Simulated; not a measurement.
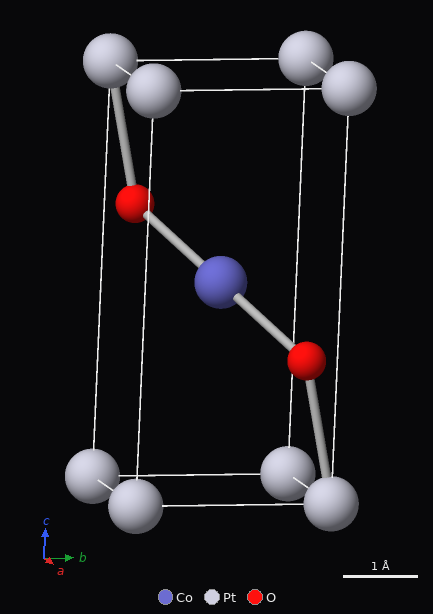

This ball-and-stick model is shown slightly off an axis. Thin lines show the conventional unit cell, with boundary atoms drawn in all their periodic places.

**What is the chemical formula?**

CoPtO$_{2}$. The cell holds 1 Co, 1 Pt, 2 O, counting shared atoms by their share.

**Which Bravais lattice does it have?**

Primitive triclinic.

**Which of the 230 space groups is it?**

P-1 (No. 2), with Co on 1h, Pt on 1a and O on 2i.

**Does the bonding give isolated units, chains, sheets or a framework?**

The bonds build a three-dimensional framework.

The structure comes from a structure listed in the Materials Project. The cell was then strained or its atoms displaced on purpose. The atoms were relaxed in a fixed cell with DFT PBEsol, scalar-relativistic, plane waves, PAW.

Time and hardware: the PBEsol relaxation behind this (12 atoms in its input) took 2.5 min on one thread of Intel Xeon 6975P-C (Granite Rapids), with a peak memory of 1.2 GiB. The host was shared with other jobs. The program was a development build.
